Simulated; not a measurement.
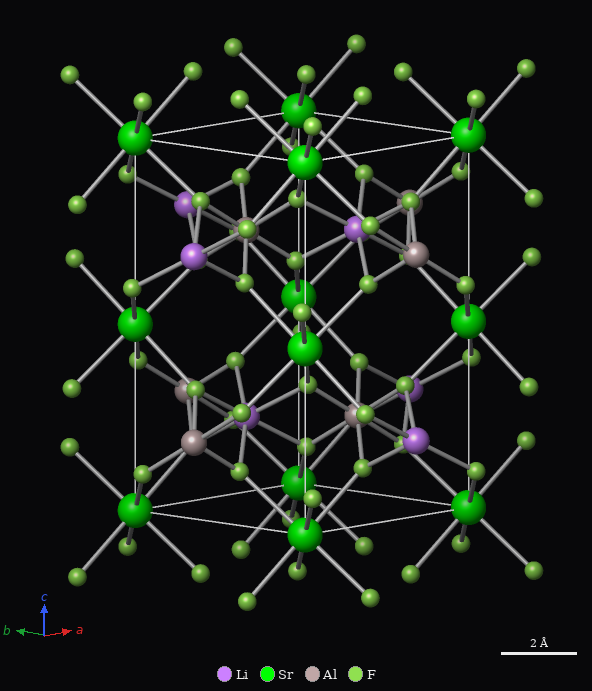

This ball-and-stick model is shown from a general direction. Lines trace the edges of the conventional unit cell. Atoms just outside the outline that bond to atoms inside are added.

SrLiAlF6, space group P-31c (No. 163), a = 5.16 Å, b = 5.16 Å, c = 10.35 Å, α = 90.00°, β = 90.00°, γ = 120.00°.

The calculation: DFT PBE, scalar-relativistic, plane waves, PAW, with a kinetic-energy cutoff of 420 eV, k-grid 6×6×2, Gaussian smearing of 0.02 eV, no spin polarisation.

Question: Is it conducting or gapped at this level?

Answer: An insulator at this level, with a gap of 7.35 eV on the k-mesh (the true edges may lie between mesh points, so the gap can be somewhat smaller).

The cell started as a structure listed in the Materials Project. This is the structure after a relaxation with DFT PBE, scalar-relativistic, plane waves, PAW.

Cost: a run of the PBE cell relaxation behind this (18 atoms in its input) needed 32 s on 8 threads of Arm Neoverse V1, with a peak memory of 1.1 GiB. The host was shared, so the time is rough. The program was a development build.
